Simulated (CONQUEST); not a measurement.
# Run report: CaCl2, single-point calculation at one volume of an equation of state

System: CaCl2 (6 atoms in the cell).
Method: Kohn-Sham DFT of a periodic cell, PBE, PseudoDojo NC PBE, no spin polarisation (CONQUEST 1.3).

The structure derives from an entry of the Crystallography Open Database. It belongs to a series of runs on one base structure; here: volume scaled by 1.06.

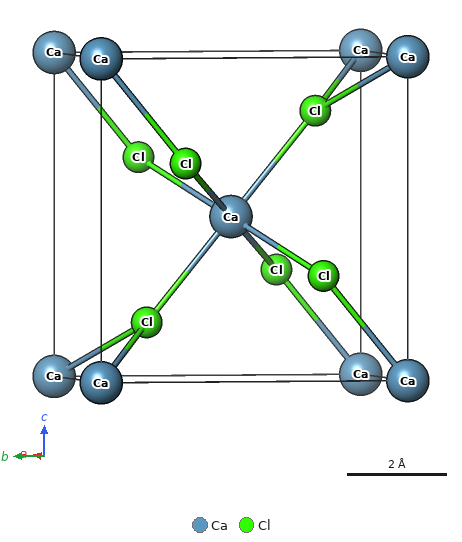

Figure 1. The structure as given in the input (ball-and-stick view of the cell of the calculation, seen at an oblique angle).

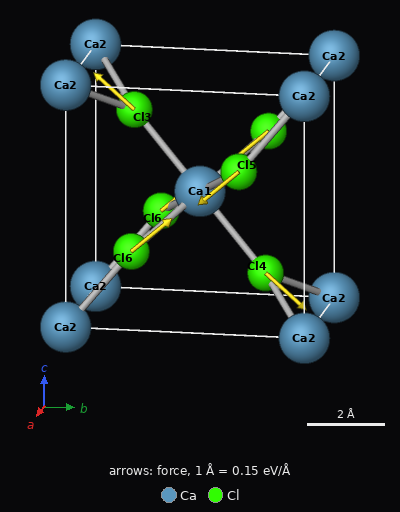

Figure 2. Forces on the atoms as yellow arrows (ball-and-stick view of the cell of the calculation, seen slightly off an axis; atoms are numbered from 1 in the order of the input). The largest act on all 4 Cl atoms (0.22 eV/Å). The geometry is not a stationary point of this energy.

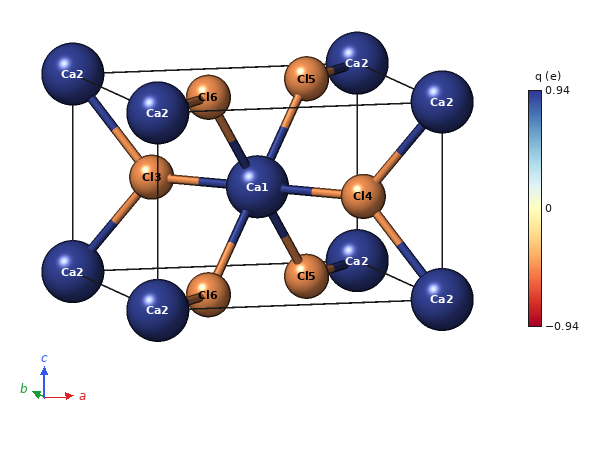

Figure 3. Mulliken charges, as the colour of each atom (ball-and-stick view of the cell of the calculation, set on other vectors, seen slightly off an axis; atoms are numbered from 1 in the order of the input). By element: Ca +0.89 and Cl −0.45 e.

The input and output of the run follow.

Input file
```
IO.Title CaCl2
IO.Coordinates coords.dat
IO.FractionalAtomicCoords T
IO.Iprint 2
IO.Iprint_init 1
General.NumberOfSpecies 2
General.PseudopotentialType hamann
AtomMove.TypeOfRun static
AtomMove.FullStress T
Grid.PointsAlongX 40
Grid.PointsAlongY 60
Grid.PointsAlongZ 60
DM.SolutionMethod diagon
Diag.MPMesh T
Diag.GammaCentred T
Diag.MPMeshX 6
Diag.MPMeshY 5
Diag.MPMeshZ 4
Diag.kT 0.00183747
minE.SCTolerance 1e-6
SC.MaxIters 100
IO.AtomChargeOutput T
%block ChemicalSpeciesLabel
1 40.080 Ca
2 35.450 Cl
%endblock
```

Launch command:
```bash
OMP_NUM_THREADS=1 Conquest
```

The program's output
```
Simulation cell dimensions:     8.0925 a0 x    12.0232 a0 x    12.3893 a0

      Atomic coordinates (a0)
         Atom         X         Y         Z  Species
            1    4.0463    6.0116    6.1946        1
            2    0.0000    0.0000    0.0000        1
            3    4.0463    2.7052   10.2211        2
            4    4.0463    9.3180    2.1681        2
            5    0.0000    8.7168    8.3627        2
            6    0.0000    3.3064    4.0265        2

         Monkhorst-Pack mesh:   6 x   5 x   4 gamma-centred
        This calculation includes non-local pseudopotentials,
         with a maximum core radius of      9.72104605

    Job title: CaCl2
    Job to be run: static calculation

    Ground state search:
      Support functions represented with PAO basis
      1:1 PAO to SF mapping
      Non-spin-polarised electrons
      Solving for the K matrix using diagonalisation
      Using Fermi-Dirac smearing

    Integration grid size:     40 x   60 x   60

    Integration grid spacing:  0.202 a0 x 0.200 a0 x 0.206 a0

    Number of species:  2
    --------------------------------------------------------
    |   #  mass (au)  Charge (e)  SF Rad (a0)  NSF  Label  |
    --------------------------------------------------------
    |   1     40.080      10.000       10.118   14  Ca     |
    |   2     35.450       7.000        5.988   13  Cl     |
    --------------------------------------------------------
          SCF tolerance:                 0.00000100
          SCF iterations:               100

    The functional used will be GGA PBE96

           radial cut-off to be used is taken to be max PAO cut-off radius for this species:    9.721046

           greatest ang. mom. for making density from PAOs:  2

           radial cut-off to be used is taken to be max PAO cut-off radius for this species:    5.590663

           greatest ang. mom. for making density from PAOs:  2
    Minimum blocs/proc is     2250. Maximum blocs/proc is     2250
    set_atom_dens: In set_atomic_density, electrons :      48.000000000000
 matrix_size & matrix_size_padH =           80          80

    Screened ion int: energy:    -106.779766249501 Ha

    new_SC_potl: Starting.  Tolerance:  0.10000E-05

    PulayMixSC: Starting Pulay mixing, A_up =  0.500 A_dn =  0.500
    PulayMixSC: Spin non-polarised calculation.
          Harris-Foulkes Energy            :      -143.510989946196446 Ha
          (TS=0 as O(N) or entropic contribution is negligible)
          DFT Total Energy                 :      -143.494391676409123 Ha
          Total number of electrons        :        47.999999999998799
    PulayMixSC: Pulay iteration     1 residual:              0.13793E-02
          Harris-Foulkes Energy            :      -143.504655029439363 Ha
          (TS=0 as O(N) or entropic contribution is negligible)
          DFT Total Energy                 :      -143.506238969259357 Ha
          Total number of electrons        :        48.000018700079060
    PulayMixSC: Pulay iteration     2 residual:              0.59820E-03
          Harris-Foulkes Energy            :      -143.505855083909637 Ha
          (TS=0 as O(N) or entropic contribution is negligible)
          DFT Total Energy                 :      -143.506441926353375 Ha
          Total number of electrons        :        48.000028589593050
    PulayMixSC: Pulay iteration     3 residual:              0.29499E-03
          Harris-Foulkes Energy            :      -143.506473510396063 Ha
          (TS=0 as O(N) or entropic contribution is negligible)
          DFT Total Energy                 :      -143.506473643128857 Ha
          Total number of electrons        :        48.000039787689374
    PulayMixSC: Pulay iteration     4 residual:              0.14120E-04
          Harris-Foulkes Energy            :      -143.506473741730190 Ha
          (TS=0 as O(N) or entropic contribution is negligible)
          DFT Total Energy                 :      -143.506473733056566 Ha
          Total number of electrons        :        48.000039870961437
    PulayMixSC: Pulay iteration     5 residual:              0.46628E-05
          Harris-Foulkes Energy            :      -143.506473742114281 Ha
          (TS=0 as O(N) or entropic contribution is negligible)
          DFT Total Energy                 :      -143.506473742428227 Ha
          Total number of electrons        :        48.000039831091968
    PulayMixSC: Pulay iteration     6 residual:              0.46341E-06
    PulayMixSC: Reached SCF tolerance of  0.46341E-06 after      6 iterations
      | Number of electrons      =        48.000040
      |* band energy as 2Tr[K.H] =       -33.275102544792894 Ha
      |  screened ion-ion energy =      -106.779766249500639 Ha
      |  Ha correction           =        -0.490811523408128 Ha
      |  XC correction           =        -2.960794688337900 Ha
      |* Harris-Foulkes energy   =      -143.506473742114281 Ha
      |* DFT total energy        =      -143.506473742428227 Ha
      |  estimated accuracy      =         0.000000000313946 Ha

    force: Forces on atoms (Ha/a0)
    force:  Atom   X              Y              Z
    force:     1   0.0000000000  -0.0000000000   0.0000000000
    force:     2  -0.0000000000  -0.0000000000  -0.0000000000
    force:     3   0.0000000000  -0.0032113821   0.0028071138
    force:     4   0.0000000000   0.0032113821  -0.0028071138
    force:     5  -0.0000000000  -0.0032113821  -0.0028071138
    force:     6  -0.0000000000   0.0032113821   0.0028071138

    force: Maximum force :        0.00321138(Ha/a0) on atom         5 in y direction
    force: Force Residual:        0.00348261 Ha/a0
    force: Total stress:          1.51969861     0.00000000     0.00000000 GPa
                             0.00000000     0.93122829     0.00000000
                             0.00000000     0.00000000     0.68933391
    force: Average pressure:     -1.04675360 GPa

    force: Finished force
    get_E_and_F: Change in energy during last step of electronic optimisation: -0.38409E-09

    BIBLIOGRAPHY: Please consider citing the following references in the conquest.bib file

    CONQUEST:         Bowler2002pt, Miyazaki2004, Nakata2020
    Basis:            Bowler2019
    DM:               Bowler:2006xr
    Pseudopotentials: Hamann2013, Bowler2019
    XC functional:    Perdew1996
```

File coords.dat
```
    8.0925137477     0.0000000000     0.0000000000
    0.0000000000    12.0231632822     0.0000000000
    0.0000000000     0.0000000000    12.3892531899
6
  0.5000000000   0.5000000000   0.5000000000 1 T T T
  0.0000000000   0.0000000000   0.0000000000 1 T T T
  0.5000000000   0.2250000000   0.8250000000 2 T T T
  0.5000000000   0.7750000000   0.1750000000 2 T T T
  0.0000000000   0.7250000000   0.6750000000 2 T T T
  0.0000000000   0.2750000000   0.3250000000 2 T T T
```

Results in brief

| quantity | value |
| --- | --- |
| outcome | converged |
| space group (tolerance 0.01 Å) | Pnnm (58) |
| electrons treated | 48 |
| free energy | −3905.0101 eV |
| Fermi energy | −4.858 eV |
| gap on the k-point mesh | 5.14 eV |
| pressure | −1.05 GPa |
| largest force (length of the vector) | 0.219 eV/Å |
| hardware | 1 thread of Intel Xeon @ 2.50GHz (Skylake/Cascade Lake), 64 GiB of memory available, shared host |
| wall time | 79 s |
| peak memory | 0.81 GiB |
